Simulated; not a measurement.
System: TaN.

Input

```
crystal:
  lattice:
    - [6.2432735681, 0.0, 0.0]
    - [-3.121636784, 5.4068335127, 0.0]
    - [-1.560818392, 0.9011389188, 2.5521201403]
  atoms:
    - { symbol: Ta, position: [0.25, 0.25, 0.5] }
    - { symbol: Ta, position: [0.75, 0.25, 0.5] }
    - { symbol: Ta, position: [0.25, 0.75, 0.5] }
    - { symbol: Ta, position: [0.75, 0.75, 0.5] }
    - { symbol: "N", position: [0.0, 0.5, 0.0] }
    - { symbol: "N", position: [0.5, 0.5, 0.0] }
    - { symbol: "N", position: [0.0, 0.0, 0.0] }
    - { symbol: "N", position: [0.5, 0.0, 0.0] }
basis:
  ecutwfc: 420
kpoints:
  mp_grid: { grid: [6, 6, 13] }
hamiltonian:
  xc: pbe
scf:
  occupations: { method: gaussian, width: 0.1 }
output:
  forces: true
  stress: true
  eigenvalues: true
  write_density: true
  write_potential: true
  elf: true
  volumetric_format: npy
relax:
  adjacent_minimum: "off"
  f_tol: 0.01
  max_steps: 50
  cell: { fix: [a, b, gamma], stress_tol: 0.1 }
```

Run with:

```sh
dft run input.yaml --threads 8 --pin off --max-ram 20480MiB --backend cpu --events-out ev --progress --plain --runs-dir out
```

Space group Fm-3m.

Method: DFT PBE, scalar-relativistic, plane waves, PAW.

### Predict the valence pseudo-density and electron localisation function between the atoms.

Ta–N (2.21 Å): the density is about 0.53 e/Å³ at the midpoint; the ELF peaks at about 0.80 in the valence shell of N, 0.7 Å from its nucleus, and is about 0.15 at the midpoint (no shared electron pair shows on this line).

### Does the calculation make it a metal, or give it a gap?

It has no gap at the Fermi level in this calculation; for some compounds with open d or f shells that is a failure of the functional, or of the magnetic order tried, and not a property.

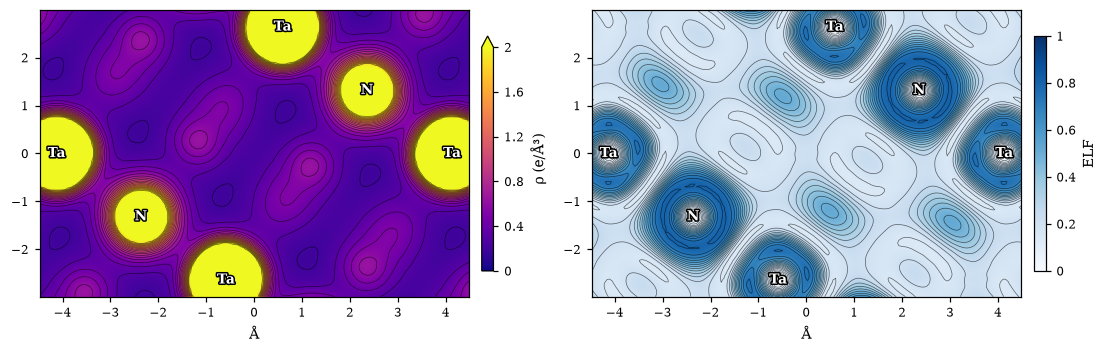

Computed valence pseudo-density and electron localisation function on the (111) plane of the calculation cell, in this order. 

In a PAW calculation such maps are meaningful between the atoms, not at the nuclei.

Run time: the PBE cell relaxation behind this (8 atoms in its input) needed 8.9 s (wall time) on 8 threads of Intel Xeon 6975P-C (Granite Rapids), with a peak memory of 0.85 GiB. The host was shared with other jobs. The program was a development build.
